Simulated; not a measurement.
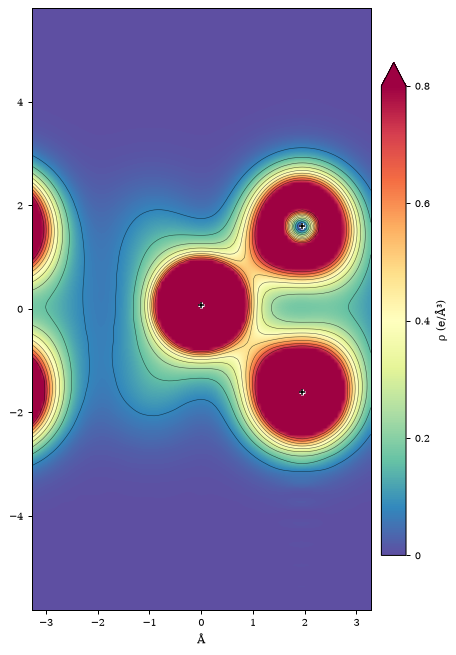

The valence charge density (pseudo) on a plane through atoms (crosses mark nuclei in the plane).

Method: DFT PBE+D3(BJ), scalar-relativistic, plane waves, PAW.

Candidates:
A. SnSeS (slab), a = 3.38 Å, b = 3.38 Å, c = 32.00 Å, α = 90.00°, β = 90.00°, γ = 120.00°. Not relaxed (largest force component 2.0 eV/Å).
B. Bi, a = 4.02 Å, b = 4.02 Å, c = 3.71 Å, α = 90.00°, β = 90.00°, γ = 90.00°. Space group I4/mmm; a structure from a database of computed crystals, not necessarily the ambient phase; changed on purpose from its base cell (strain +e along x and -e along y +0.0000, strain +e along z and -e/2 along x and y -0.0525); computed without spin polarisation.

Which candidate gave the map?

Answer. Candidate A: SnSeS on the (110) plane of the calculation cell, a cut from vacuum to vacuum, which holds Sn, S and Se. Sn–S (2.48 Å): the density is about 0.52 e/Å³ at the midpoint. Sn–Se (2.58 Å): the density is about 0.49 e/Å³ at the midpoint.

Cost: of two timed runs behind this (PBE+D3(BJ) single point), the shorter took 4.3 s of wall time and the longer 16 s, on one thread of Intel Xeon 6975P-C (Granite Rapids) or Intel Xeon Platinum 8488C (Sapphire Rapids). The hosts were shared, and the program was a development build.
